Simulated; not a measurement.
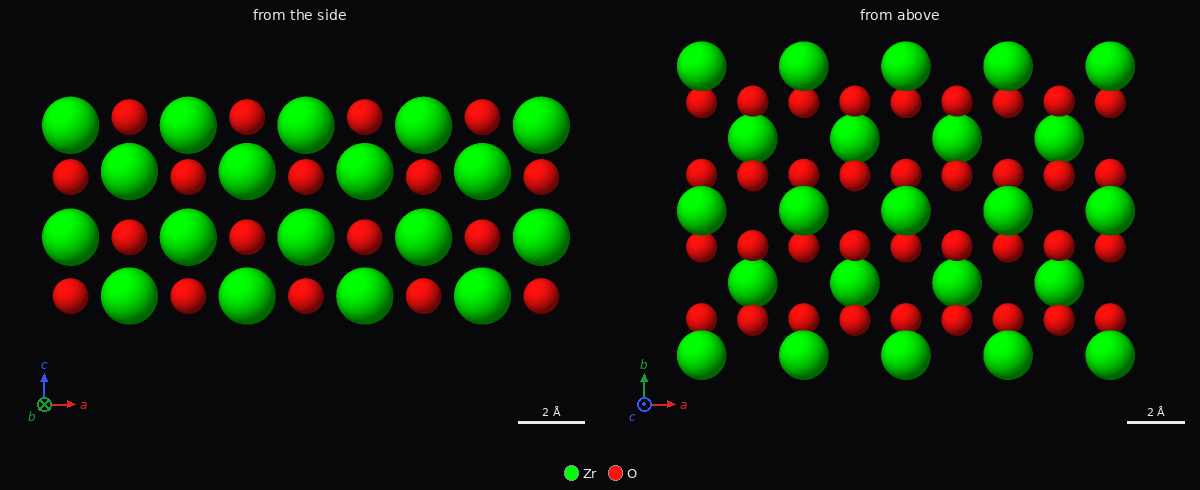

A spheres-only picture of a periodic slab, seen from the side and from above. The surface normal points up in side views; the vacuum is left out. 2×2 cells are drawn in the plane, with atoms at the edges repeated.

The cell holds 8 Zr, 16 O. The slab was cut from bulk ZrO2 (Fm-3m).

### Give the termination of both faces.

The top face ends in O and Zr, the bottom face in O and Zr. The two faces are alike.

### How thick is it?

About 5 Å from the lowest to the highest atom.

### Name the atomic layers in order from the top face down.

Four planes: ZrO2 / ZrO2 / ZrO2 / ZrO2.

### Along which plane was the crystal cut?

(1 1 0).

The calculation used an electronic-structure code, DFT PBE+D3(BJ), scalar-relativistic, plane waves, PAW, with an energy cutoff of 420 eV, 2×3×1 k-mesh, Gaussian smearing of 0.05 eV, no spin polarisation.

### Place the band edges on the vacuum scale of the top face.

The valence edge lies 4.05 eV below it (ionisation potential) and the conduction edge 2.31 eV (electron affinity). These are Kohn-Sham band edges, only estimates of the true removal and addition energies, and on cut faces they can belong to dangling-bond states in place of the bulk bands.

The initial geometry was a structure based on an entry of the Crystallography Open Database, from which, or from its relaxed cell, a slab was cut. The atoms were relaxed in a fixed cell with DFT PBE+D3(BJ), scalar-relativistic, plane waves, PAW, but for twelve held in place.

Some atoms or directions were held in place while the rest relaxed, and force components of up to 4.4 eV/Å remain.

Time and hardware: a run of the PBE+D3(BJ) relaxation behind this (24 atoms in its input) took 45 s (wall time) on 4 threads of Intel Xeon 6975P-C (Granite Rapids), with a peak memory of 1.7 GiB. Command: `dft run input.yaml --threads 4 --pin off --max-ram 10240MiB --backend cpu --events-out ev --progress --plain --runs-dir out`. The host was shared with other jobs. The program was a development build.
